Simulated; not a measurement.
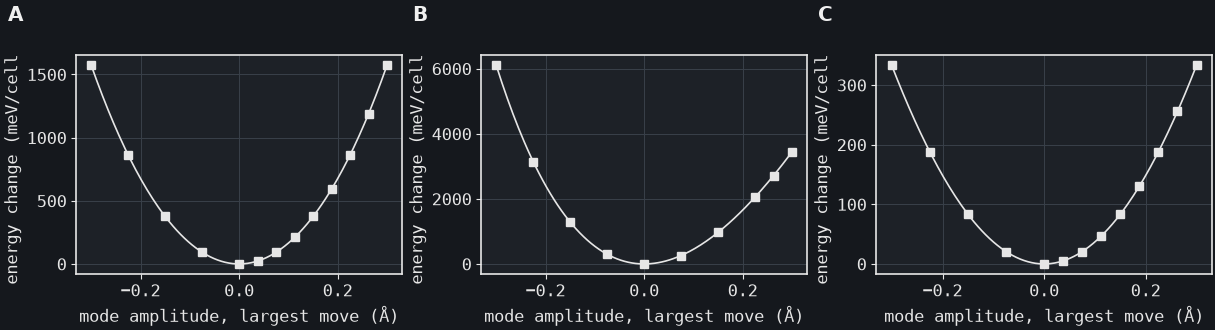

Each panel shows the energy change against mode amplitude for one of these solids: Ag, Im-3m (No. 229), 18.2 Å³/atom; Al₃Ni₅, Cmmm (No. 65), 11.3 Å³/atom; AlGa₃N₄, P-43m (No. 215), 11.1 Å³/atom.

Method: a normal mode of the cell frozen into a crystal at growing amplitude, by plane-wave density functional theory with PAW datasets, free energies less that of the undisturbed cell, pressure positive in compression; scalar-relativistic. Level: PBEsol, no spin polarisation.

**Match the panels to the solids.**

A is Al₃Ni₅ (energy change from 0.0 meV/cell to 1572.7 meV/cell); B is AlGa₃N₄ (energy change from 0.0 meV/cell to 6104.0 meV/cell); C is Ag (energy change from 0.0 meV/cell to 333.1 meV/cell).

For Ag, limits of the calculation: reference crystal is not relaxed.

For Al₃Ni₅, limits of the calculation: no spin polarisation, a magnetic state may lie lower.

Timing: 28 of the runs behind this (PBEsol single point; inputs of 2 to 8 atoms) took 2.9 to 56 s of wall time each (median 6.6 s), on 2 threads of various AMD EPYC, Arm Neoverse and Intel Xeon processors. The hosts were shared, so the times are rough. The program was a development build.
